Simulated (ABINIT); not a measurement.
```yaml
crystal:
  lattice:
    - [2.85161, 0.00000, 0.00000]
    - [-1.42580, 2.46956, 0.00000]
    - [0.00000, 0.00000, 5.56750]
  atoms:
    - { symbol: Ti, position: [0.66667, 0.33333, 0.75000] }
    - { symbol: Ti, position: [0.33333, 0.66667, 0.25000] }
    - { symbol: O, position: [0.00000, 0.00000, 0.50000] }
    - { symbol: O, position: [0.00000, 0.00000, 0.00000] }
```

Space group P6₃/mmc; a cell that goes back to a database of computed crystals (as listed there, or changed since), not necessarily the ambient phase; computed pressure about −17 GPa in this cell.

Theory: Kohn-Sham DFT of a periodic cell, LDA, JTH PAW LDA v2.0 (ABINIT).

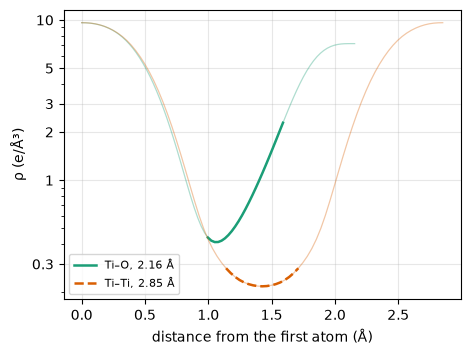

TiO. Valence charge density (pseudo) along straight lines between neighbouring atoms. Thin, pale parts lie inside the atomic spheres.

The density is the valence pseudo-density of a PAW calculation; it isn't the true density close to the nuclei.

**Compare the contacts.**

Ti–O (2.16 Å): the density is about 0.41 e/Å³ at the midpoint.
Ti–Ti (2.85 Å): the density is about 0.22 e/Å³ at the midpoint.

The LDA band structure behind this (4 atoms in its input) needed 33 s of wall time on 4 MPI ranks of Arm Neoverse V2. Launch command: `mpirun --bind-to none -np 4 abinit run.abi > log 2>&1`. The host was shared with other jobs, which can slow a run.
